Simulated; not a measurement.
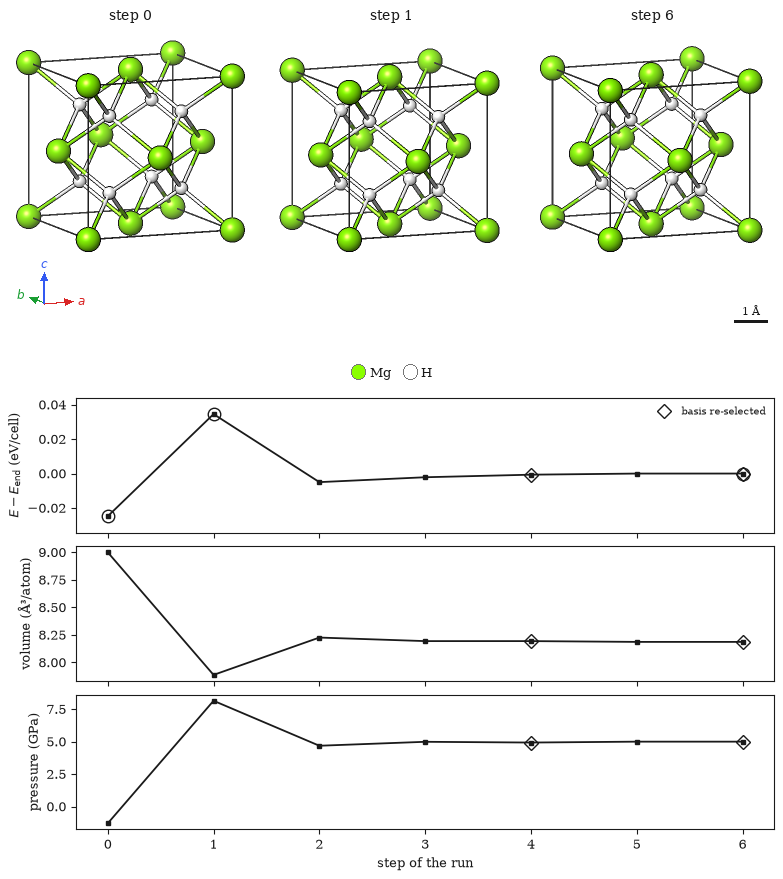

Frames of a relaxation of a crystal of MgH₂ (set up in Fm-3m), marked on the history of the run. The picture is a ball-and-stick view of the conventional cell (4 times the calculation's cell), seen slightly off an axis. Lengths and directions refer to the drawn axes.

The run lets cell and atoms move.

Level of theory: Kohn-Sham DFT of a periodic cell, PBEsol, built-in PAW.

Input file:
```yaml
crystal:
  lattice:
    - [0.0, 2.3810671667, 2.3810671667]
    - [2.3810671667, 0.0, 2.3810671667]
    - [2.3810671667, 2.3810671667, 0.0]
  atoms:
    - { symbol: Mg, position: [0.0, 0.0, 0.0] }
    - { symbol: H, position: [0.25, 0.25, 0.25] }
    - { symbol: H, position: [0.75, 0.75, 0.75] }
hamiltonian:
  xc: pbesol
  pseudopotentials: { kind: paw }
kpoints:
  mp_grid: { grid: [10, 10, 10] }
scf:
  occupations: { method: fermi_dirac, width: 0.05 }
output:
  forces: true
  stress: true
  eigenvalues: true
relax:
  f_tol: 0.01
  max_steps: 40
  cell: { stress_tol: 0.05, p_target: 5.0 }
```

Run as
```bash
dft run input.yaml --threads 2 --pin off --max-ram 5632MiB --backend cpu --events-out ev --progress --plain --runs-dir out
```

### Describe the path.

No atom moves by more than 0.005 Å relative to the cell. The drawn cell changes as follows: a = b = c 4.762 → 4.614 Å (−3.1 %); the volume changes by −9.0 %. Some distances before and after: H–Mg 2.062 → 1.998 Å. The space group stays Fm-3m (No. 225). After 4 accepted moves (6 points after the start) the energy has risen by 24.8 meV per cell of the calculation. With the target pressure of 5 GPa, the enthalpy E + pV changes by −51.3 meV per cell of the calculation. All forces vanish by symmetry, so only the cell relaxes. Pressure: −1.30 GPa at the start and 5.00 GPa at the end. At 2 points the geometry stayed and the basis and grid were re-selected for the new cell (energy shift of 1.5 meV per cell of the calculation at most each time). The run took 3 s on 2 threads of Arm Neoverse V2, with other jobs on the host, peak memory 0.27 GiB. Energy changes below include the shifts from bases selected anew. From step 0 to 1: volume −12.4 %, energy +59.3 meV per cell of the calculation. From step 1 to 6: volume +3.8 %, energy −34.5 meV per cell of the calculation.
